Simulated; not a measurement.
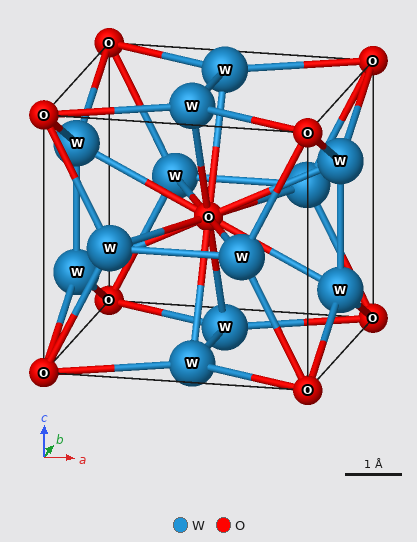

Fig. 1: The structure (ball-and-stick view of the cell of the calculation, seen slightly off an axis). An atom can appear more than once, as a periodic image.

# Single-point calculation, with input and output: W3O

W3O (8 atoms in the cell), computed with DFT PBEsol, scalar-relativistic, plane waves, PAW, no spin polarisation.

The structure derives from a Materials Project entry. It belongs to a series of runs on one base structure; here: strain +0.015 along x and y, +0.000 along z, atoms carried along. Figures and captions count atoms from 1; the log counts them from 0 in places.

### Output
```
Engine: dft, x86_64-unknown-linux-gnu
Pseudopotentials: kind: paw
Pseudopotential: W, paw, valence charge 14, recommended cutoff 420 eV (normal), W.paw
Pseudopotential: O, paw, valence charge 6, recommended cutoff 420 eV (normal), O.paw
Functional definition: PBEsol
  exchange = pbesol_x
  correlation = pbesol_c
Crystal: 8 atoms, lattice volume = 116.182 Å³
Basis set: ecut = 420 eV, 2277 PW (Γ), exchange–correlation on 72×72×72 points (8 copies of the dense FFT grid, shifted against one another)
Bands: 58, of which v1, the nominal top of the filled ones, is band 48 counted from 1 (47 counted from 0)
Symmetry: 16 space group operations
Space group: P42/mmc (ITA 131), of the structure as read, at distance tolerance 4.9e-5 Å
k-points: 75 of 512
Non-local potential: W, projectors of the file, l = 0: 3, l = 1: 2, l = 2: 2, l = 3: 1
Non-local potential: O, projectors of the file, l = 0: 2, l = 1: 2, l = 2: 1
PAW form: soft (Blöchl's): semilocal exchange-correlation on the pseudo side does not see the compensation charge
PAW frozen core: W, regenerated for the run's functional, and the local potential with it (the file was generated under x = pbe(κ = 0.804, μ = 0.2195149727645171), c = pbe(β = 0.06672455060314922))
PAW frozen core: O, regenerated for the run's functional, and the local potential with it (the file was generated under x = pbe(κ = 0.804, μ = 0.2195149727645171), c = pbe(β = 0.06672455060314922))
PAW one-centre angular grid: W, 590 points (default); XC on 64 Gauss nodes
PAW one-centre angular grid: O, 110 points (default); XC on 64 Gauss nodes
Initial density: superposition of atomic densities (neutral atoms: chi_scale 0, normalization atom), corrected by the library's trained network
Initial wavefunctions: pseudopotential atomic-orbital guess
Functional: x = pbesol(κ = 0.804, μ = 0.12345679012345678), c = pbesol(β = 0.046)
SCF iter   1: F=—  HF=-62649.392635 eV  |F-HF|=—  |Δ(HF+E_count)|=         —  Δρ=3.03e-2  dr2=9.94e-1  ethr=1.77e-3  ⟨swp⟩=4.5  Hψ=16103  notcnv=0
preconditioner: auto → Kerker (q_TF=auto, 2.643 Å⁻¹)  [metal: Δε(μ)=0.017 eV  Ē_g=6.230 eV  σ=0.150 eV  W_gap=0.06  n_scr=32 (ndim 8)  ℏωp=23.9 eV  f_vac=0.000  D(μ)=6.17/eV (n_scr^D=56)]
SCF iter   2: F=—  HF=-62649.260256 eV  |F-HF|=—  |Δ(HF+E_count)|=   1.32e-1  Δρ=1.28e-2  dr2=1.90e-1  ethr=1.04e-3  ⟨swp⟩=2.0  Hψ=5358  notcnv=0  defer=9
SCF iter   3: F=—  HF=-62649.228576 eV  |F-HF|=—  |Δ(HF+E_count)|=   3.17e-2  Δρ=1.80e-3  dr2=2.09e-3  ethr=1.98e-4  ⟨swp⟩=2.0  Hψ=5690  notcnv=0  defer=9
SCF iter   4: F=—  HF=-62649.228288 eV  |F-HF|=—  |Δ(HF+E_count)|=   2.88e-4  Δρ=1.52e-4  dr2=1.62e-5  ethr=2.18e-6  ⟨swp⟩=2.3  Hψ=5852  notcnv=0  defer=9
SCF iter   5: F=—  HF=-62649.228290 eV  |F-HF|=—  |Δ(HF+E_count)|=   1.96e-6  Δρ=3.79e-5  dr2=2.15e-6  ethr=1.69e-8  ⟨swp⟩=2.1  Hψ=6398  notcnv=0  defer=53
SCF iter   6: F=—  HF=-62649.228290 eV  |F-HF|=—  |Δ(HF+E_count)|=   4.43e-7  Δρ=6.82e-6  dr2=1.07e-7  ethr=2.24e-9  ⟨swp⟩=2.3  Hψ=6210  notcnv=0  defer=53
SCF iter   7: F=-62649.228290 eV  HF=-62649.228290 eV  |F-HF|=4.15e-10  |Δ(HF+E_count)|=   2.01e-8  Δρ=1.22e-6  dr2=1.48e-9  ethr=1.04e-10  ⟨swp⟩=13.4  Hψ=28063  notcnv=0
SCF 1 converged in 7 iterations: F = -62649.228290 eV  dr2 = 1.48e-9
  greatest PAW one-centre occupation: 1.000 electrons in one spin orbital (limit 2), on the W atom at site 5 (counted from 0), in its partial waves of l = 0
```

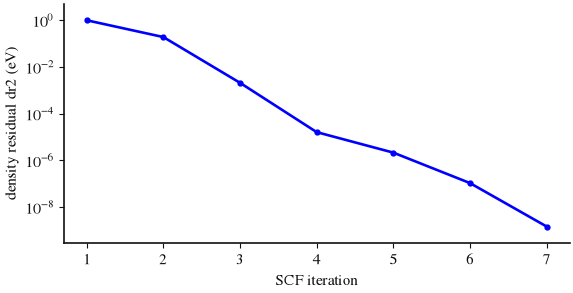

Fig. 2: Convergence of the self-consistent field: density residual dr2 against the SCF iteration. The residual falls at every step.

```
SCF converged after 7 iterations
Free energy (F): -62649.228290 eV
Harris-Foulkes:  -62649.228290 eV  (|F-HF|=4.15e-10)
Internal energy: -62649.151054 eV  (E = F + TS)
E sigma→0 (E₀):  -62649.189672 eV
Entropy (-TS):   -0.077236 eV (-9.654 meV/atom)
Fermi energy:    19.231850 eV
--- Per-component energies (eV) ---
  E_band       = -646.846215
  E_kinetic    = 3034.104138
  E_local      = -4533.750644  (includes V_loc(G=0)·N_el)
  E_nonlocal   = 125.056403
  E_hartree    = 1583.646550
  E_xc         = -1728.873431
  E_vxc        = -1608.430522  (∫ρ·V_xc dr)
  E_paw        = -50918.692359  (= ΣΔE_a)
  E_vpaw       = -831.123521  (= ΣTr[D̂ρ^β])
  E_aug_tail   = 0.003934  (compensation charges beyond the density's cutoff)
  E_ewald      = -10212.046974
  E_core_change = 1.401329  (= ΣΔE_core)
  E_smearing   = -0.077236  (= −TS)
  E_closure    = 0.000000  (closes the sum)
  Σ components = -62649.228290   (vs F -62649.228290, Δ=0.00e0)
--- Forces (eV/Å), atoms counted from 1 ---
  atom   1  W      0.00000000     0.12904638     0.00000000
  atom   2  W      0.00000000     0.00000000     0.00000000
  atom   3  W      0.12904638     0.00000000     0.00000000
  atom   4  W      0.00000000    -0.12904638     0.00000000
  atom   5  W      0.00000000     0.00000000    -0.00000000
  atom   6  W     -0.12904638     0.00000000     0.00000000
  atom   7  O      0.00000000     0.00000000     0.00000000
  atom   8  O      0.00000000    -0.00000000     0.00000000
  max |Σ_I F_I| component: 5.55e-17 eV/Å
--- Stress (GPa, compression-positive) ---
       -7.842611       0.000000       0.000000
        0.000000      -7.842611       0.000000
        0.000000       0.000000      -6.421091
  P = ⅓ Tr σ = -7.3688 GPa (-73.688 kbar)
--- Band table (eV; the first three rows and the last of 75) ---
  k-point 0: bands = ["-54.9157", "-54.8613", "-54.8544", "-54.6562", "-54.6562", "-54.6238", "-20.4129", "-20.3059", "-20.1298", "-19.3956", "-19.3778", "-19.3778", "-18.9226", "-18.9132", "-18.9132", "-18.8988", "-18.8988", "-18.8895", "-18.7716", "-18.7716", "-18.7710", "-17.9811", "-17.9811", "-17.8471", "0.3548", "0.5220", "12.1656", "13.0479", "13.0953", "13.0953", "13.3443", "13.3572", "13.3572", "13.8598", "13.9193", "15.1669", "15.1669", "15.2648", "15.4267", "16.4262", "17.4557", "17.5289", "17.5289", "17.8326", "17.8973", "18.5088", "19.2881", "19.2881", "19.5025", "20.5591", "20.5591", "20.6275", "21.4878", "21.4878", "21.5230", "22.5229", "22.6404", "23.0841"]
  k-point 1: bands = ["-54.9109", "-54.8561", "-54.8548", "-54.6562", "-54.6562", "-54.6337", "-20.3416", "-20.3027", "-20.1246", "-19.3747", "-19.3747", "-19.3729", "-18.9493", "-18.9493", "-18.9169", "-18.9072", "-18.8574", "-18.8574", "-18.7803", "-18.7803", "-18.7769", "-17.9814", "-17.9814", "-17.9565", "0.3700", "0.5218", "11.9951", "13.0614", "13.1294", "13.1294", "13.3977", "13.3977", "13.5269", "13.8532", "14.2363", "15.1969", "15.2007", "15.2007", "15.5358", "16.4847", "17.4125", "17.4125", "17.4493", "17.8006", "17.8400", "18.5806", "19.2910", "19.3367", "19.3367", "20.6264", "20.6293", "20.6293", "21.4038", "21.4038", "21.4596", "22.2801", "22.3067", "23.1360"]
  k-point 2: bands = ["-54.9001", "-54.8610", "-54.8337", "-54.6616", "-54.6562", "-54.6562", "-20.2933", "-20.2346", "-20.0073", "-19.3675", "-19.3675", "-19.3110", "-18.9772", "-18.9772", "-18.9579", "-18.9007", "-18.8152", "-18.8152", "-18.8022", "-18.8022", "-18.7935", "-18.2609", "-17.9820", "-17.9820", "0.4083", "0.5197", "11.7473", "12.8276", "13.2022", "13.2022", "13.5085", "13.5085", "13.9776", "14.1310", "14.7789", "15.1372", "15.3070", "15.3070", "16.0384", "16.6485", "17.1336", "17.1336", "17.4138", "17.5178", "17.5261", "18.7658", "19.0262", "19.4188", "19.4188", "20.6658", "20.7123", "20.7123", "21.2601", "21.2601", "21.3503", "21.8157", "21.9321", "22.7331"]
  k-point 74: bands = ["-54.7666", "-54.7666", "-54.7663", "-54.7663", "-54.7538", "-54.7538", "-19.2789", "-19.2789", "-19.2662", "-19.2662", "-19.2641", "-19.2641", "-19.2527", "-19.2527", "-18.9203", "-18.9203", "-18.9144", "-18.9144", "-18.9126", "-18.9126", "-18.8563", "-18.8563", "-18.8425", "-18.8425", "0.5662", "0.5662", "13.1392", "13.1392", "13.1826", "13.1826", "13.2053", "13.2053", "15.8167", "15.8167", "15.8360", "15.8360", "15.8420", "15.8420", "17.7220", "17.7220", "17.7634", "17.7634", "17.8598", "17.8598", "18.2289", "18.2289", "18.2846", "18.2846", "18.9817", "18.9817", "19.7982", "19.7982", "19.8606", "19.8606", "19.8813", "19.8813", "21.7077", "21.7077"]
```

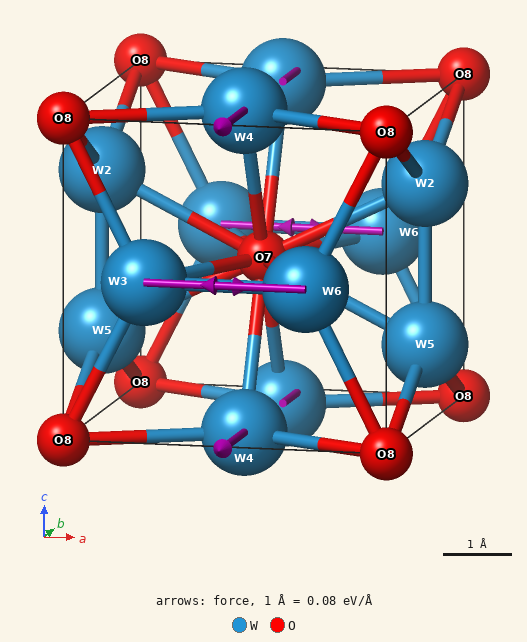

Fig. 3: Forces on the atoms as pink arrows (ball-and-stick view of the cell of the calculation, seen slightly off an axis; atoms are numbered from 1 in the order of the input). The largest act on W1, W3, W4, W6 (0.13 eV/Å). The geometry is not a stationary point of this energy.

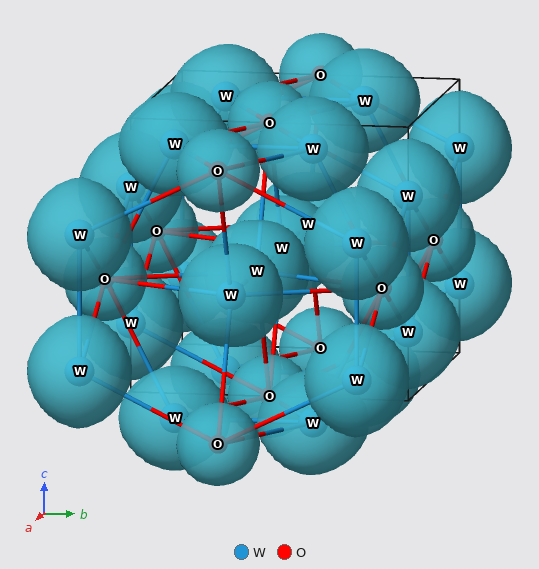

Fig. 4: Isosurface of the valence charge density (pseudo) at 1 e/Å³ (cyan), seen slightly off an axis. Sticks mark near contacts. The outline is the cell set on symmetry axes. At this value the density breaks into separate islands; it holds about 65 % of the electrons treated as valence (semicore included). It is pinched off along the W–W (2.42 Å) and W–O (2.71 Å) contacts. On the grid the lowest density along these lines, outside the cores, is 0.73 e/Å³ (W–W, 2.42 Å) and 0.21 e/Å³ (W–O, 2.71 Å). The fields are those of the smooth PAW valence density.

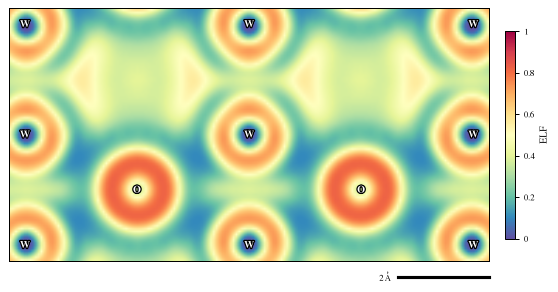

Fig. 5: Electron localisation function on the (010) plane of the conventional cell. The section cuts through W and O sites. W–W (2.42 Å): the ELF is about 0.40 at the midpoint; no shared electron pair. W–O (2.73 Å): the ELF is about 0.10 at the midpoint; no shared pair; the contact is polar. The strong features right at W lie inside the PAW spheres (semicore, d or f shells) and say nothing about bonding.

This output came from the following input.

### Input file
```yaml
crystal:
  lattice:
    - [4.903819911, 0.0, 0.0]
    - [0.0, 4.903819911, 0.0]
    - [0.0, 0.0, 4.831349666]
  atoms:
    - { symbol: W, position: [0.5, 0.75, 0.0] }
    - { symbol: W, position: [0.0, 0.5, 0.75] }
    - { symbol: W, position: [0.25, 0.0, 0.5] }
    - { symbol: W, position: [0.5, 0.25, 0.0] }
    - { symbol: W, position: [0.0, 0.5, 0.25] }
    - { symbol: W, position: [0.75, 0.0, 0.5] }
    - { symbol: O, position: [0.5, 0.5, 0.5] }
    - { symbol: O, position: [0.0, 0.0, 0.0] }
basis:
  ecutwfc: 420
kpoints:
  mp_grid: { grid: [8, 8, 8] }
hamiltonian:
  xc: pbesol
scf:
  occupations: { method: gaussian, width: 0.15 }
output:
  forces: true
  stress: true
  eigenvalues: true
  write_density: true
  write_potential: true
  elf: true
  volumetric_format: npy
```

Run as:
```bash
dft run input.yaml --threads 2 --pin off --max-ram 5120MiB --backend cpu --events-out ev --progress --plain --runs-dir out
```

### Summary

| quantity | value |
| --- | --- |
| outcome | converged |
| space group (tolerance 0.01 Å) | P4₂/mmc (131) |
| electrons treated | 96 |
| free energy | −62649.2283 eV |
| Fermi energy | 19.232 eV |
| gap on the k-point mesh | none (metallic) |
| pressure | −7.37 GPa |
| largest force (length of the vector) | 0.129 eV/Å |
| hardware | 2 threads of Intel Xeon @ 2.70GHz, 189 GiB of memory available, shared host |
| wall time | 16 s (CPU time 31 s) |
| peak memory | 0.66 GiB |

### Remarks

Spin–orbit coupling is left out, which matters for W. The cell is under a tension of 7.4 GPa at this level, so it is not at its equilibrium volume.
